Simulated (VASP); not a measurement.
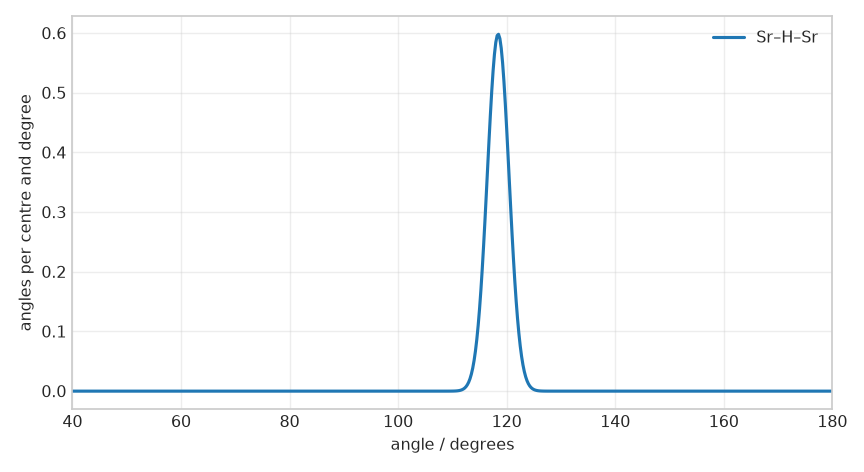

Bond-angle distributions computed from the structure of SrGaSnH; each angle is a Gaussian of σ = 2.0°. Bonds counted: H–Sr up to 2.88 Å. Basis of the simulation: an entry of the Crystallography Open Database, as set up for an electronic-structure calculation.

Give the groups of angles for each curve.

Answer. Sr–H–Sr: 118° (3 per centre)

The structure has space group P3m1 (No. 156); other forms of this composition would give other results.

Cost: the PBE single point behind this (4 atoms in its input) took 88 s on one MPI rank of Intel Xeon Platinum 8488C (Sapphire Rapids). Launch command: `mpirun -np 1 vasp_std > vasp.out`. The host was shared, so the time is rough.
